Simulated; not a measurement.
**NaAl₄Ga₄N₈ (charge +1): nudged elastic band (part 2 of 2)**

Continued. System: NaAl₄Ga₄N₈ (defect cell, 17 atoms in the cell, total charge +1). Method: DFT PBE, scalar-relativistic, plane waves, PAW, no spin polarisation; cutoff 420 eV, 2×2×2 k-mesh, Gaussian smearing of 0.02 eV. The structure derives from a Materials Project entry. It belongs to a series of runs on one base structure; here: climbing-image band for the jump of Na by 3.17 A.

Geometry of the input (Å; fractional positions):
```
1.5861  -2.7472  5.1428
1.5861  -2.7472  -5.1428
3.1722  5.4944  0.0000
Al 1.0163  -0.0008  0.5155
Al 0.4974  0.5032  0.5006
Al 1.0005  0.0123  -0.0034
Al 0.4843  0.4962  -0.0034
Ga 0.9131  0.3949  0.3437
Ga 0.4489  0.9306  0.3437
Ga 0.9062  0.3987  0.8048
Ga 0.4163  0.9185  0.8348
N  0.7226  0.6065  0.3377
N  0.2312  0.1150  0.3377
N  0.7189  0.6104  0.8293
N  0.2277  0.1130  0.8406
N  0.8281  0.1713  0.4994
N  0.3093  0.6880  0.4973
N  0.8140  0.1926  -0.0009
N  0.3065  0.6851  -0.0009
Na 0.9888  0.6751  0.1638
```

**Log, continued**
```
NEB image 1
preconditioner: auto → Resta (q_TF=auto, 2.523 Å⁻¹)  ε∞=4.1  [insulator: Δε(μ)=4.091 eV  Ē_g=16.469 eV  σ=0.020 eV  W_gap=1.00  n_scr=46 (ndim 8)  ℏωp=29.1 eV  f_vac=0.004  D(μ)=0.00/eV (n_scr^D=0)  ε∞_Penn≈4.1]
SCF 60 converged in 5 iterations: F = -21860.767855 eV  dr2 = 8.15e-8
NEB image 2
preconditioner: auto → Resta (q_TF=auto, 2.523 Å⁻¹)  ε∞=4.2  [insulator: Δε(μ)=3.596 eV  Ē_g=16.338 eV  σ=0.020 eV  W_gap=1.00  n_scr=46 (ndim 8)  ℏωp=29.1 eV  f_vac=0.002  D(μ)=0.00/eV (n_scr^D=0)  ε∞_Penn≈4.2]
SCF 61 converged in 4 iterations: F = -21859.442137 eV  dr2 = 1.61e-8
NEB image 3
iter 1 solved again at ethr=1.78e-7 eV; its pass at ethr=3.10e-3 eV (dr2=1.99e-4 eV) is discarded
SCF iter   1: F=—  HF=-21860.767838 eV  |F-HF|=—  |Δ(HF+E_count)|=         —  Δρ=4.34e-4  dr2=2.06e-4  ethr=1.78e-7  ⟨swp⟩=2.0  Hψ=884  notcnv=0
SCF iter   2: F=—  HF=-21860.767787 eV  |F-HF|=—  |Δ(HF+E_count)|=   5.11e-5  Δρ=2.08e-4  dr2=4.81e-5  ethr=1.78e-7  ⟨swp⟩=2.0  Hψ=445  notcnv=0
SCF iter   3: F=—  HF=-21860.767855 eV  |F-HF|=—  |Δ(HF+E_count)|=   6.88e-5  Δρ=4.91e-5  dr2=5.08e-6  ethr=4.30e-8  ⟨swp⟩=2.0  Hψ=504  notcnv=0
SCF iter   4: F=—  HF=-21860.767855 eV  |F-HF|=—  |Δ(HF+E_count)|=   6.60e-7  Δρ=1.76e-5  dr2=5.69e-7  ethr=4.53e-9  ⟨swp⟩=2.0  Hψ=463  notcnv=0
SCF iter   5: F=-21860.767855 eV  HF=-21860.767855 eV  |F-HF|=5.19e-8  |Δ(HF+E_count)|=   3.33e-9  Δρ=6.75e-6  dr2=8.17e-8  ethr=8.93e-11  ⟨swp⟩=4.0  Hψ=968  notcnv=0
SCF 62 converged in 5 iterations: F = -21860.767855 eV  dr2 = 8.17e-8
NEB image 1
NSCF: frozen V_eff on 4 k-points
NEB image 3
NSCF: frozen V_eff on 4 k-points
NEB image 2
NSCF: frozen V_eff on 4 k-points
the band table was solved once a step of the walk had ended and its energy, with any forces and stress, was formed, with the checks that follow a solve (1119 applications of the Hamiltonian). They found nothing against the state; the energy, forces and stress were not computed again (output.eigenvalues in the input reference)
NEB iter  20: max|band force component| = 2.034e-2 eV/Å  barrier→ = 2.0368 eV  barrier← = 2.0368 eV  CI = image 2  Δτ_max = 0.0000 Å  (14 SCF iters)
```

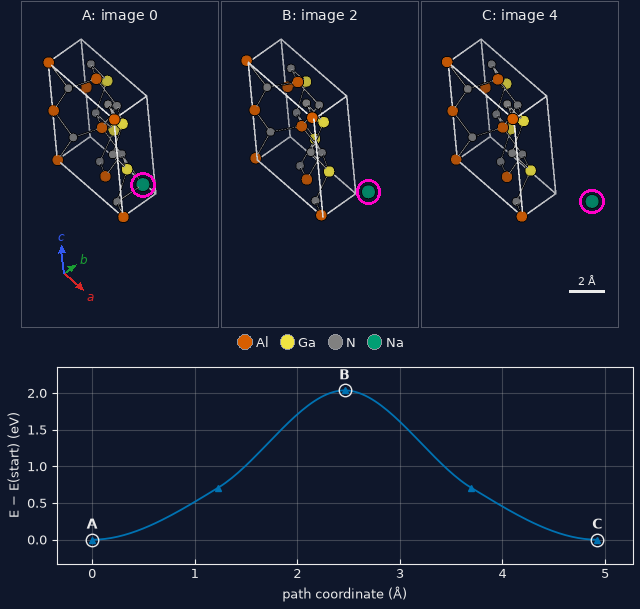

*Images of the last band (counted from 0; ball-and-stick, reduced simulation cell, seen slightly off an axis), with the moving atom and its periodic copies ringed, above the energy along the path; the line is a cubic interpolation that uses the forces.*

The highest image is number 2, 2.037 eV above the start and 2.037 eV above the end (the climbing image); start and end have the same energy. The path is 4.92 Å long, and Na17 moves most (3.17 Å). The band converged in 20 iterations.

```
SCF converged after 4 iterations
Free energy (F): -21859.442137 eV
Harris-Foulkes:  -21859.442137 eV  (|F-HF|=5.35e-10)
Internal energy: -21859.442137 eV  (E = F + TS)
E sigma→0 (E₀):  -21859.442137 eV
Fermi energy:    11.227649 eV
--- Per-component energies (eV) ---
  E_band       = -115.107462
  E_kinetic    = 1746.614360
  E_local      = -11253.378846  (includes V_loc(G=0)·N_el)
  E_nonlocal   = 2235.172441
  E_hartree    = 5024.579298
  E_xc         = -957.614709
  E_vxc        = -1013.752721  (∫ρ·V_xc dr)
  E_paw        = -11123.311480  (= ΣΔE_a)
  E_vpaw       = -1878.921695  (= ΣTr[D̂ρ^β])
  E_aug_tail   = 0.000363  (compensation charges beyond the density's cutoff)
  E_ewald      = -7531.503564
  E_smearing   = -0.000000  (= −TS)
  E_closure    = -0.000000  (closes the sum)
  E_deformation_potential = 18.468308  (in the stress; not in F)
  Σ components = -21859.442137   (vs F -21859.442137, Δ=0.00e0)
--- Forces (eV/Å), atoms counted from 1 ---
  atom   1  Al     0.00043686    -0.00062455     0.00146931
  atom   2  Al    -0.00032322     0.00069039     0.00146910
  atom   3  Al    -0.00080325    -0.00046402    -0.00008325
  atom   4  Al    -0.00022463    -0.00012929    -0.00065418
  atom   5  Ga     0.00021320     0.00012288     0.00194661
  atom   6  Ga     0.00180323     0.00104150     0.00044525
  atom   7  Ga     0.00027378    -0.00048228     0.00023414
  atom   8  Ga    -0.00028086     0.00047829     0.00023372
  atom   9  N     -0.00023026    -0.00013287    -0.00017975
  atom  10  N     -0.00023652    -0.00013696    -0.00261988
  atom  11  N     -0.00069977     0.00008500    -0.00015025
  atom  12  N     -0.00027643    -0.00064856    -0.00015052
  atom  13  N      0.00056839    -0.00106668    -0.00080178
  atom  14  N     -0.00063980     0.00102527    -0.00080151
  atom  15  N      0.00021876     0.00012609    -0.00074541
  atom  16  N      0.00085483     0.00049368    -0.00097070
  atom  17  Na    -0.00075624    -0.00043656     0.00143287
  max |Σ_I F_I| component: 1.02e-4 eV/Å
--- Band table (eV) ---
  k-point 0: bands = ["-41.5946", "-13.8734", "-13.5183", "-13.5040", "-6.2039", "-6.1158", "-5.9842", "-5.7344", "-5.6542", "-5.2023", "-5.0967", "-4.7382", "-4.6579", "-4.4896", "-4.4264", "-4.4077", "-4.1642", "-4.0703", "-4.0387", "-3.9981", "-3.9710", "-3.9582", "-3.9227", "-3.8971", "-3.8605", "-3.8477", "-3.7944", "-3.7450", "-3.1661", "-2.7705", "-2.4660", "-2.2676", "2.4021", "3.2817", "3.7008", "4.0510", "4.2391", "4.4815", "4.7529", "4.8969", "4.9729", "5.2277", "5.4584", "5.9535", "6.3095", "6.5515", "7.0014", "7.3050", "7.5063", "7.5429", "7.6791", "7.8033", "7.9349", "8.0839", "8.4170", "9.3304", "14.2816", "14.4680", "14.5614", "14.6566", "15.1132", "15.1654", "15.4146", "15.8620", "15.9898", "16.2348", "16.6389", "16.7605", "17.0013", "17.3196", "17.8921", "17.9661", "18.3454"]
  k-point 1: bands = ["-41.5946", "-13.8733", "-13.5182", "-13.5040", "-6.4280", "-6.0378", "-5.8816", "-5.7300", "-5.6315", "-5.1645", "-5.0701", "-4.7395", "-4.6583", "-4.4910", "-4.4505", "-4.3534", "-4.1814", "-4.0780", "-4.0432", "-4.0031", "-3.9739", "-3.9517", "-3.9303", "-3.8999", "-3.8667", "-3.8460", "-3.7280", "-3.4096", "-3.2677", "-2.9320", "-2.6815", "-2.3533", "2.6284", "3.2993", "3.4688", "3.7494", "4.0817", "4.4121", "4.6471", "4.9931", "5.5115", "5.8706", "6.2020", "6.3646", "6.3976", "6.4827", "6.7737", "6.9146", "7.0019", "7.1528", "7.2523", "7.7614", "7.8879", "8.3249", "8.4024", "9.4296", "13.3955", "13.8897", "14.2604", "14.6111", "14.7574", "14.9461", "15.9389", "16.1357", "16.2665", "16.5656", "17.0568", "17.2816", "17.4964", "17.6179", "17.9694", "18.1354", "18.3029"]
  k-point 2: bands = ["-41.5946", "-13.8734", "-13.5183", "-13.5037", "-6.5652", "-5.9472", "-5.9221", "-5.7454", "-5.6372", "-5.2417", "-4.9508", "-4.7245", "-4.6688", "-4.4726", "-4.4694", "-4.4294", "-4.0920", "-4.0919", "-4.0148", "-3.9863", "-3.9848", "-3.9233", "-3.8968", "-3.8889", "-3.8513", "-3.8371", "-3.6424", "-3.4524", "-3.2479", "-2.7122", "-2.5737", "-2.5583", "2.4204", "2.6928", "2.8493", "3.6899", "4.0757", "4.1476", "4.4387", "5.0937", "5.5942", "5.8960", "6.2824", "6.5937", "6.6115", "6.9065", "7.0219", "7.1454", "7.4569", "7.4679", "7.6430", "7.8376", "8.1684", "8.1948", "8.8269", "9.1210", "13.0838", "13.3140", "13.9236", "14.2048", "14.7551", "15.0242", "15.5718", "15.7225", "16.0388", "16.3760", "16.4349", "17.1726", "17.6770", "17.6773", "18.0131", "18.1095", "18.3959"]
  k-point 3: bands = ["-41.5946", "-13.8734", "-13.5184", "-13.5037", "-6.5502", "-5.9467", "-5.9219", "-5.7797", "-5.6267", "-5.2289", "-4.9507", "-4.7233", "-4.6653", "-4.5010", "-4.4641", "-4.4118", "-4.1155", "-4.0917", "-4.0485", "-3.9984", "-3.9848", "-3.9284", "-3.8892", "-3.8828", "-3.8366", "-3.8126", "-3.6459", "-3.4543", "-3.2734", "-2.6611", "-2.5678", "-2.5432", "2.1826", "2.8031", "3.0168", "3.5470", "4.0942", "4.1539", "4.3148", "5.4137", "5.6535", "5.8490", "6.3066", "6.4333", "6.6525", "6.9929", "7.0601", "7.1822", "7.3314", "7.3677", "7.6126", "7.8034", "8.1908", "8.3039", "8.8663", "9.0074", "13.0257", "13.3605", "14.1010", "14.2322", "14.4323", "14.8740", "15.4099", "15.4409", "16.2492", "16.7272", "16.7940", "17.1315", "17.4253", "17.4717", "18.0865", "18.3021", "18.4158"]
this run last wrote the band of iteration 20 to [file]
--- NEB band (5 images, 20 band iterations, 480 SCF iterations) ---
  forward barrier  = 2.036808 eV
  backward barrier = 2.036808 eV
  lagrangian_above_aufbau_ev (what the smearing adds, to first order; not taken off the barriers): saddle image +0.000000 eV, end points +0.000000 and +0.000000 eV
  climbing image's point = of an order that was not read
  energies are F+E_penalty+E_count in eV, relative to image 0
  image     s (Å)  Δ vs image 0  max|band force component| (eV/Å)
      0    0.0000      0.000000                                 —
      1    1.2306      0.711090                          2.034e-2
  *   2    2.4613      2.036808                          2.624e-3
      3    3.6920      0.711091                          2.034e-2
      4    4.9227      0.000000                                 —
  climbing-image geometry (image 2):
  cell:  # Å, volume = 179.2731 Å³
    - [1.5861104019, -2.7472238026, 5.1427755772]
    - [1.5861104019, -2.7472238026, -5.1427755772]
    - [3.1722208039, 5.4944476051, 0.0]
  atoms:
    - { symbol: Al, position: [1.023353379342097, 0.019250728976530573, 0.520237398650657] }
    - { symbol: Al, position: [0.5009871601167817, 0.49688423667522513, 0.5202376167522594] }
    - { symbol: Al, position: [0.9592283667127569, 0.027979361954096338, -0.012792308344306308] }
    - { symbol: Al, position: [0.5184545956343188, 0.4715255267607422, -0.01001959918499401] }
    - { symbol: Ga, position: [0.9426182997004473, 0.3947948666119767, 0.337413144399809] }
    - { symbol: Ga, position: [0.520587355653392, 0.8072700314005294, 0.32785745602323724] }
    - { symbol: Ga, position: [0.9137072678216912, 0.4205901977832748, 0.8213022587427341] }
    - { symbol: Ga, position: [0.4007118106960627, 0.9075948105812015, 0.8213021521425918] }
    - { symbol: N, position: [0.720990760656279, 0.6243816206122016, 0.3453723401502163] }
    - { symbol: N, position: [0.1572745172678688, 0.17887353777547563, 0.33614775005617176] }
    - { symbol: N, position: [0.7433539489872381, 0.6316928022498833, 0.8458139912714859] }
    - { symbol: N, position: [0.2141210422603045, 0.10246001213870434, 0.8458138055240304] }
    - { symbol: N, position: [0.7934484727663024, 0.1842955328153596, 0.4991028806294003] }
    - { symbol: N, position: [0.31480727897443117, 0.7056544467806345, 0.49910284613338796] }
    - { symbol: N, position: [0.780155491343518, 0.20773440478805577, -0.012109827708552429] }
    - { symbol: N, position: [0.3218836197484263, 0.650092074275902, -0.028024177868712724] }
    - { symbol: Na, position: [1.2541048099180847, 0.9294731273702073, 0.18357777013058457] }
```

**The last band as extended XYZ (Å, eV, eV/Å)**
```
17
Lattice="1.5861 -2.7472 5.1428 1.5861 -2.7472 -5.1428 3.1722 5.4944 0.0000" Properties=species:S:1:pos:R:3:forces:R:3 image=0 energy=-21861.47895
Al    3.2461    0.0426    5.2305   -0.0014  -0.0007  -0.0130
Al    3.1751    0.0016   -0.0303    0.0029   0.0016  -0.0007
Al    1.5957   -2.8009    5.0816   -0.0052   0.0084  -0.0001
Al    1.5445   -2.7122   -0.0611    0.0042  -0.0081  -0.0006
Ga    3.1650   -1.7047    2.6651   -0.0010  -0.0004   0.0049
Ga    3.2784   -1.9012   -2.4775   -0.0005  -0.0006   0.0038
Ga    4.6228    0.8374    2.6099   -0.0016  -0.0009  -0.0008
Ga    4.7653    0.9197   -2.5828    0.0008   0.0004  -0.0005
N     3.1793   -1.7963    0.5971   -0.0020   0.0037   0.0013
N     1.6202    0.9042    0.5971    0.0022  -0.0041   0.0014
N     4.7390    0.9045    0.5584    0.0006  -0.0002  -0.0082
N     3.2069    3.6830    0.5899    0.0008   0.0002   0.0042
N     3.1694   -0.0017    3.3780   -0.0052  -0.0028   0.0108
N     3.1593   -0.0075   -1.9471   -0.0016  -0.0006   0.0000
N     1.5935   -2.7703    3.1956    0.0038   0.0057  -0.0001
N     1.5699   -2.7294   -1.9472    0.0065   0.0001   0.0005
Na    3.1588   -3.6708    1.6130   -0.0030  -0.0018  -0.0029
17
Lattice="1.5861 -2.7472 5.1428 1.5861 -2.7472 -5.1428 3.1722 5.4944 0.0000" Properties=species:S:1:pos:R:3:forces:R:3 image=1 energy=-21860.76785
Al    3.3273   -0.0070    5.1057    0.0438  -0.0340  -0.0581
Al    3.2063    0.0270    0.0505    0.0053  -0.1247   0.0170
Al    1.5601   -2.8282    4.9398    0.0517  -0.0805   0.1328
Al    1.5271   -2.7794    0.0944    0.0117  -0.0358  -0.1294
Ga    3.1781   -1.8299    2.9898    0.0098  -0.0452   0.1668
Ga    3.1742   -1.8996   -1.6694    0.0366  -0.1003  -0.1882
Ga    4.6584    0.8550    2.5200   -0.0394  -0.0328  -0.0266
Ga    4.7343    0.9465   -2.6336    0.0745  -0.0091  -0.0312
N     3.2272   -1.8760    0.4000    0.0182  -0.1097  -0.0955
N     1.5903    0.8823    0.0758    0.0190  -0.0790   0.1948
N     4.8125    0.8756    0.5596   -0.0254  -0.0291  -0.0089
N     3.1939    3.7035    0.5625    0.0268  -0.1069  -0.0092
N     3.1842    0.0077    3.1785    0.0747  -0.0712   0.0470
N     3.2335   -0.0297   -1.9568    0.0577  -0.0101   0.0514
N     1.5330   -2.7976    3.0547    0.0248  -0.0550   0.1021
N     1.4809   -2.7813   -1.8377    0.0431   0.0034  -0.1390
Na    3.5644   -3.9573    1.6364   -0.4329   0.9200  -0.0258
17
Lattice="1.5861 -2.7472 5.1428 1.5861 -2.7472 -5.1428 3.1722 5.4944 0.0000" Properties=species:S:1:pos:R:3:forces:R:3 image=2 energy=-21859.44214
Al    3.3040   -0.0059    5.1639    0.0004  -0.0006   0.0015
Al    3.2330    0.1170    0.0211   -0.0003   0.0007   0.0015
Al    1.5252   -2.7824    4.7892   -0.0008  -0.0005  -0.0001
Al    1.5384   -2.7747    0.2413   -0.0002  -0.0001  -0.0007
Ga    3.1916   -1.8203    2.8173    0.0002   0.0001   0.0019
Ga    3.1462   -1.8465   -1.4743    0.0018   0.0010   0.0004
Ga    4.7217    0.8470    2.5360    0.0003  -0.0005   0.0002
Ga    4.6805    0.9184   -2.6068   -0.0003   0.0005   0.0002
N     3.2295   -1.7984    0.4968   -0.0002  -0.0001  -0.0002
N     1.5995    0.9235   -0.1111   -0.0002  -0.0001  -0.0026
N     4.8641    0.8697    0.5742   -0.0007   0.0001  -0.0001
N     3.1852    3.7776    0.5742   -0.0003  -0.0006  -0.0002
N     3.1341    0.0562    3.1327    0.0006  -0.0011  -0.0008
N     3.2018   -0.0611   -2.0100   -0.0006   0.0010  -0.0008
N     1.5285   -2.7805    2.9438    0.0002   0.0001  -0.0007
N     1.4528   -2.8242   -1.6879    0.0009   0.0005  -0.0010
Na    4.0457   -4.9901    1.6695   -0.0008  -0.0004   0.0014
17
Lattice="1.5861 -2.7472 5.1428 1.5861 -2.7472 -5.1428 3.1722 5.4944 0.0000" Properties=species:S:1:pos:R:3:forces:R:3 image=3 energy=-21860.76785
Al    3.2126    0.0160    5.1933   -0.1054   0.0670   0.0170
Al    3.2438    0.1378   -0.0371   -0.0076   0.0549  -0.0581
Al    1.5030   -2.7293    4.9398   -0.0439   0.0850   0.1328
Al    1.5287   -2.7823    0.0944   -0.0251   0.0280  -0.1294
Ga    3.1765   -1.8272    2.9898   -0.0342   0.0311   0.1668
Ga    3.1143   -1.7957   -1.6694   -0.0686   0.0818  -0.1882
Ga    4.7729    0.8795    2.5092    0.0294   0.0691  -0.0312
Ga    4.6558    0.8596   -2.6228   -0.0481  -0.0177  -0.0266
N     3.1611   -1.7616    0.4000   -0.0859   0.0707  -0.0955
N     1.5593    0.9361    0.0758   -0.0590   0.0559   0.1948
N     4.8043    0.9143    0.5625   -0.0792   0.0767  -0.0092
N     3.1645    3.7299    0.5596   -0.0379  -0.0075  -0.0089
N     3.1771    0.0679    3.1860    0.0201   0.0550   0.0514
N     3.1849    0.0066   -1.9643   -0.0243   0.1003   0.0470
N     1.5159   -2.7681    3.0547   -0.0352   0.0490   0.1021
N     1.5040   -2.8213   -1.8377    0.0245   0.0356  -0.1390
Na    4.6996   -5.9234    1.6364    0.5803  -0.8349  -0.0258
17
Lattice="1.5861 -2.7472 5.1428 1.5861 -2.7472 -5.1428 3.1722 5.4944 0.0000" Properties=species:S:1:pos:R:3:forces:R:3 image=4 energy=-21861.47895
Al    3.1750    0.0017    5.1125    0.0028   0.0017  -0.0007
Al    3.2461    0.0427    0.0877   -0.0013  -0.0009  -0.0130
Al    1.5445   -2.7121    5.0816    0.0047  -0.0087   0.0000
Al    1.5956   -2.8008   -0.0611   -0.0049   0.0077  -0.0006
Ga    3.2784   -1.9011    2.6651   -0.0008  -0.0007   0.0049
Ga    3.1649   -1.7047   -2.4775   -0.0008  -0.0001   0.0038
Ga    4.7653    0.9198    2.5600    0.0008   0.0005  -0.0005
Ga    4.6227    0.8375   -2.5329   -0.0016  -0.0010  -0.0008
N     3.2063   -1.8430    0.5971    0.0022  -0.0036   0.0013
N     1.5932    0.9511    0.5971   -0.0025   0.0040   0.0014
N     4.7930    0.9358    0.5899    0.0006   0.0006   0.0042
N     3.1528    3.6518    0.5584    0.0001   0.0006  -0.0082
N     3.1592   -0.0074    3.1956   -0.0013  -0.0011   0.0000
N     3.1693   -0.0016   -1.7648   -0.0050  -0.0031   0.0108
N     1.5698   -2.7293    3.1956    0.0069   0.0004  -0.0001
N     1.5935   -2.7702   -1.9472    0.0033   0.0055   0.0006
Na    4.7448   -6.4179    1.6130   -0.0031  -0.0017  -0.0029
```

**Key numbers**

- outcome: converged
- highest image above the start: 2.037 eV
- highest image above the end: 2.037 eV
- electrons treated: 112
- hardware: 4 threads of Intel Xeon (Granite Rapids), 32 GiB of memory available, shared host
- wall time: 61 s (CPU time 3 min)
- peak memory: 0.97 GiB

**Remarks**

The cell is charged and computed with a neutralising background, so its energy and pressure depend on the cell and aren't those of a real crystal. The mesh needn't hold the band edges, so the true gap of this method can differ. The k-point mesh may be coarse for a cell of this size, so the results may not be converged. The order of the saddle point was not checked.
